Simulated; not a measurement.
# Si: what the fields show

Input

```
crystal:
  lattice:
    - [-3.8319083593, 0.0, 0.0]
    - [0.0, 0.0, -6.3418199252]
    - [0.0, -6.6370599682, 0.0]
  atoms:
    - { symbol: Si, position: [0.4934758356, 0.9369091215, 0.1666666667] }
    - { symbol: Si, position: [1.0065241644, 0.9369091215, 0.6666666667] }
    - { symbol: Si, position: [-0.0065241644, 0.4369091215, 0.3333333333] }
    - { symbol: Si, position: [0.5065241644, 0.4369091215, 0.8333333333] }
    - { symbol: Si, position: [0.5065241644, 0.5630908785, 0.1666666667] }
    - { symbol: Si, position: [0.9934758356, 0.5630908785, 0.6666666667] }
    - { symbol: Si, position: [0.0065241644, 0.0630908785, 0.3333333333] }
    - { symbol: Si, position: [0.4934758356, 0.0630908785, 0.8333333333] }
basis:
  ecutwfc: 500
kpoints:
  mp_grid: { grid: [8, 4, 4] }
hamiltonian:
  xc: r2scan
scf:
  occupations: { method: gaussian, width: 0.05 }
output:
  forces: true
  stress: true
  eigenvalues: true
  write_density: true
  write_potential: true
  elf: true
  volumetric_format: npy
```

Run with:

```sh
dft run input.yaml --threads 2 --pin off --max-ram 5120MiB --backend cpu --events-out ev --progress --plain --runs-dir out
```

Below, planes, directions and counts refer to the conventional cell (a = 6.64 Å, b = 6.34 Å, c = 3.83 Å, α = 90.00°, β = 90.00°, γ = 90.00°).

Space group Pnna; a cell that goes back to a database of computed crystals (as listed there, or changed since), not necessarily the ambient phase; not relaxed (largest force 0.6 eV/Å).

Method: DFT r2SCAN, scalar-relativistic, plane waves, PAW.

The density is the valence pseudo-density of a PAW calculation; it isn't the true density close to the nuclei.

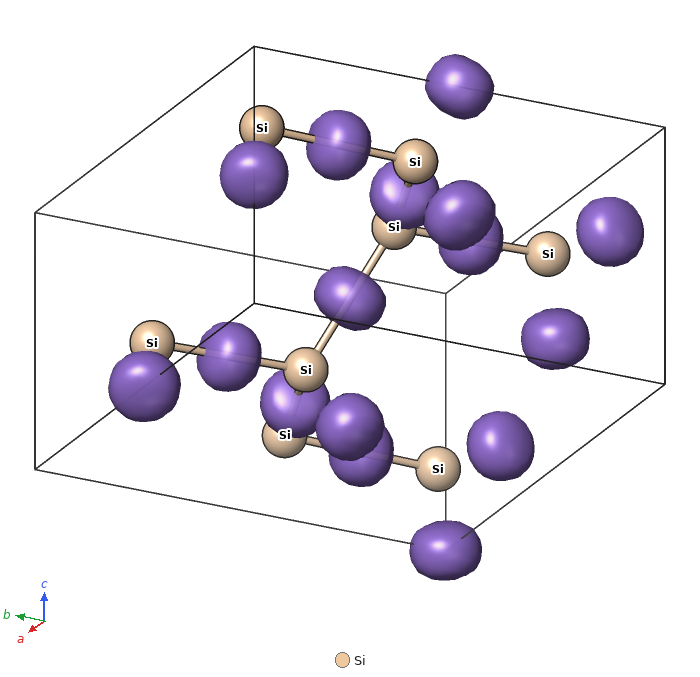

Figure 1. Isosurface of the electron localisation function at 0.9 (purple), seen at an oblique angle. Core shells and regions of very low density are left out. Sticks mark near contacts.

**What do the ELF domains correspond to?**

The ELF exceeds this value in 16 regions between bonded Si–Si atoms (shared pairs), counted in one cell of 8 atoms. Regions shared between cells count once.


Si–Si (2.31 Å): the ELF peaks at about 0.95 between the atoms, as expected for a shared electron pair. Si–Si (2.35 Å): the ELF peaks at about 0.95 between the atoms; localised, covalent bonding.

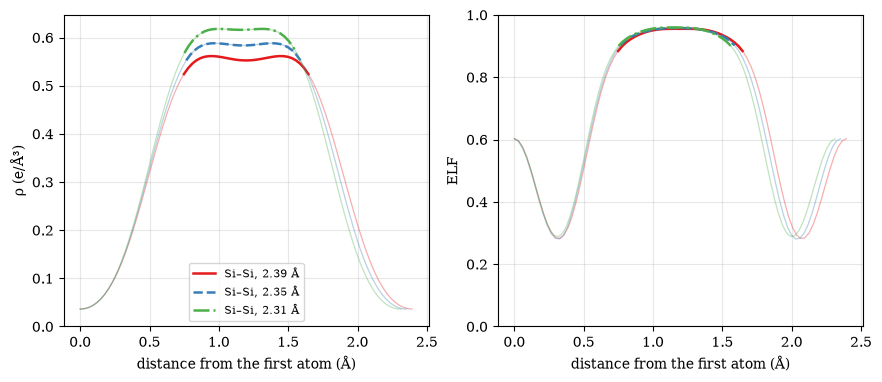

Figure 2. Valence charge density (pseudo) and ELF along straight lines between neighbouring atoms. Thin, pale parts lie inside the atomic spheres.

**What can be read from the curves?**

Si–Si (2.39 Å): ρ is about 0.55 e/Å³ halfway; the ELF peaks at about 0.95 between the atoms: a covalent bond.
Si–Si (2.35 Å): ρ at the midpoint is about 0.58 e/Å³; the ELF peaks at about 0.95 between the atoms; a covalent bond.
Si–Si (2.31 Å): ρ at the midpoint is about 0.62 e/Å³; the ELF peaks at about 0.95 between the atoms: a covalent bond.

**Does the calculation give a band gap?**

It is gapped, with a Kohn–Sham gap of 0.59 eV on the k-point mesh, an upper bound to the gap of this method.

Timing: the r2SCAN single point behind this (8 atoms in its input) took 8.3 s of wall time on 2 threads of Intel Xeon 6975P-C (Granite Rapids), with a peak memory of 0.78 GiB. The host was shared, so the time is rough. The program was a development build.
